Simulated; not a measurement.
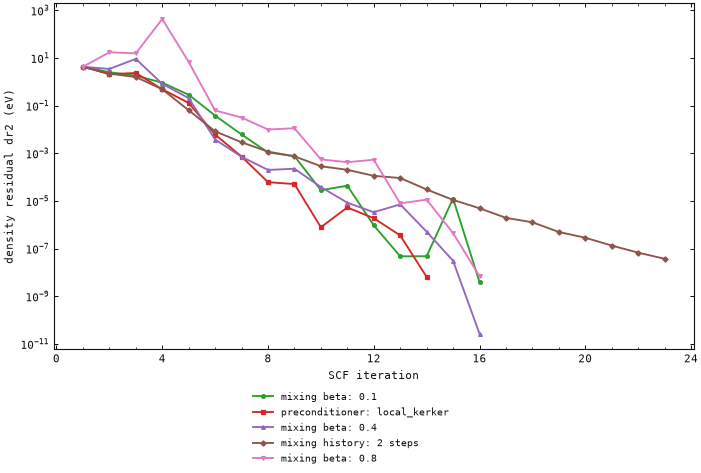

Several SCF runs on one cell, each with SCF settings of its own.
System: Mn2Sn (P6_3/mmc, 6 atoms in the cell).
Method: DFT PBE, scalar-relativistic, plane waves, PAW; cutoff 420 eV, 12×12×8 k-mesh, Gaussian smearing of 0.1 eV, collinear spins.

How did each run end?

“preconditioner: local_kerker” converged in 14 iterations. “mixing beta: 0.1” converged in 16 iterations. “mixing beta: 0.4” converged in 16 iterations. “mixing beta: 0.8” converged in 16 iterations. “mixing history: 2 steps” converged in 23 iterations.

Which is quickest by iteration count?

“preconditioner: local_kerker”, with 14 against 16 for the next.

The converged runs agree in energy within 1 meV per atom.

Run times: 5 timed runs behind this (PBE single point; inputs of 6 atoms) needed 60 to 84 s of wall time each (median 73 s), on one thread of Intel Xeon Platinum 8488C (Sapphire Rapids). The hosts were shared, and the program was a development build.
